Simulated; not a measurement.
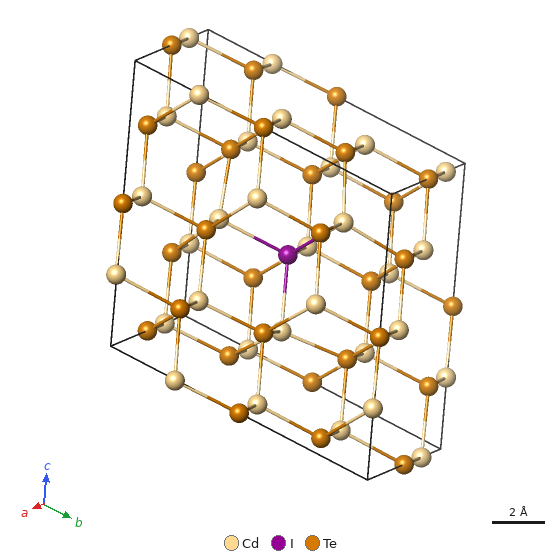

Crystal structure, ball-and-stick style, seen slightly off an axis. Thin lines show the supercell, with boundary atoms drawn in all their periodic places. The host is CdTe, in a cell of 32 sites, and the cell carries a charge of -1.

Question: What kind of defect was put in?

Answer: Iodine on a tellurium site (a substitutional impurity). It is bonded to four Cd in a tetrahedral arrangement at about 3.1 Å.

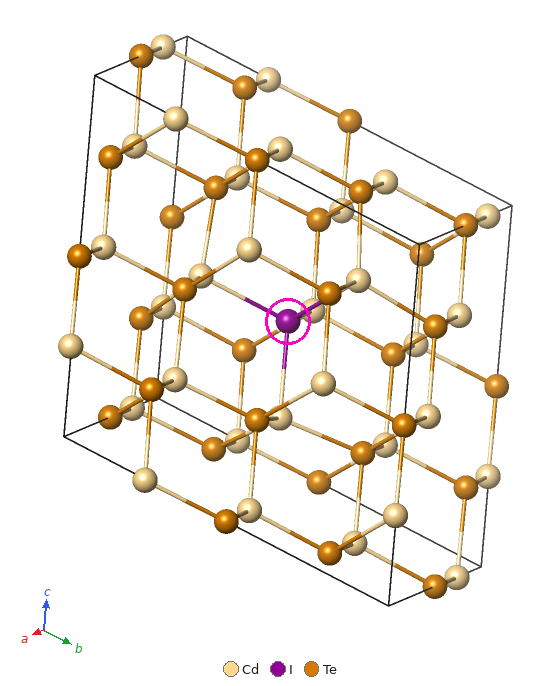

The same cell with a ring at the defect's site.

The atoms were relaxed in the host's cell with DFT PBE, scalar-relativistic, plane waves, PAW.

The PBE relaxation behind this (32 atoms in its input) took 4.3 min (wall time) on 4 threads of Arm Neoverse V2, with a peak memory of 6.7 GiB. The machine was shared with other jobs. The program was a development build.
